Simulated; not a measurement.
System: SnSb, space group R-3m (No. 166).

Structure:
```
Sn Sb
1.0
     2.18574    1.26194    3.57976
    -2.18574    1.26194    3.57976
     0.00000   -2.52387    3.57976
Sn Sb
1 1
Cartesian
  0.0000 0.0000 0.0000
  0.0000 0.0000 5.3696
```

Input of one of the runs behind the figure:
```
crystal:
  lattice:
    - [2.1534146819, 1.2432745463, 3.5737473948]
    - [-2.1534146819, 1.2432745463, 3.5737473948]
    - [0.0, -2.4865490925, 3.5737473948]
  atoms:
    - { symbol: Sn, position: [0.0, 0.0, 0.0] }
    - { symbol: Sb, position: [0.5, 0.5, 0.5] }
basis:
  ecutwfc: 420
kpoints:
  mp_grid: { grid: [12, 12, 12] }
hamiltonian:
  xc: pbe
scf:
  occupations: { method: gaussian, width: 0.1 }
output:
  forces: true
  stress: true
  eigenvalues: true
  write_density: true
  write_potential: true
  elf: true
  volumetric_format: npy
relax:
  adjacent_minimum: "off"
  f_tol: 0.005
  max_steps: 80
  cell: { stress_tol: 0.05 }
```

Command:
```bash
dft run input.yaml --threads 1 --pin off --max-ram 2560MiB --backend cpu --events-out ev --progress --plain --runs-dir out
```

Calculation: third-order Birch-Murnaghan fit to density functional energies at scaled volumes of the given relaxed cell, shape and atoms relaxed at each volume (as far as symmetry leaves them free); energies count from the fitted minimum; plane waves with PAW datasets, Γ-centred k mesh. Level: PBE, no spin polarisation.

wave cutoff 420 eV; k mesh 12×12×12; occupations Gaussian; smearing width 0.1 eV.

Describe the result: the energy above the minimum against volume. The volume takes the values 26.067, 26.956, 27.844, 28.733, 29.622, 30.510, 31.399, 32.584 Å³/atom.

A third-order Birch–Murnaghan fit gives V0 = 29.61 Å³/atom, B0 = 51.1 GPa and B′ = 5.0. The energy above the minimum is 87.2 meV/atom at volume 26.067 Å³/atom and 39.2 meV/atom at 32.584 Å³/atom; the lowest computed point is at volume 29.622 Å³/atom (0.0 meV/atom). The solid is metallic at every point.

```
volume (Å³/atom)  energy above the minimum (meV/atom)
          26.067                                 87.2
          26.956                                 45.8
          27.844                                 19.0
          28.733                                  4.4
          29.622                                  0.0
          30.510                                  4.1
          31.399                                 15.3
          32.584                                 39.2
```

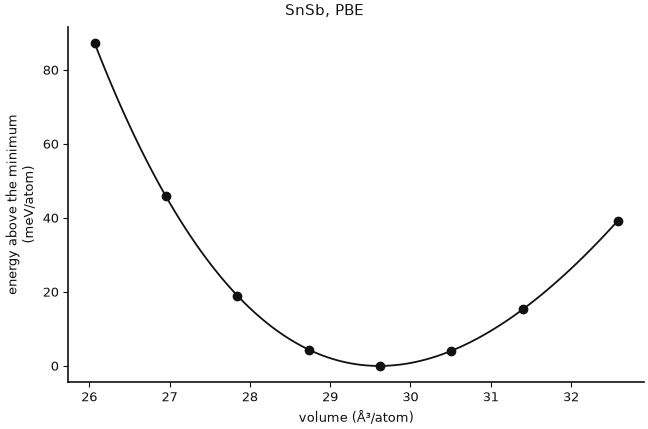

Wall time of the runs with 2 atoms in the input, where recorded: PBE fixed-volume relaxation (7 runs), 21 to 31 s each; PBE cell relaxation, 55 s. They ran on one thread of Arm Neoverse V1. The times give a sense of scale, and aren't a controlled comparison. The hosts were shared, and the program was a development build.
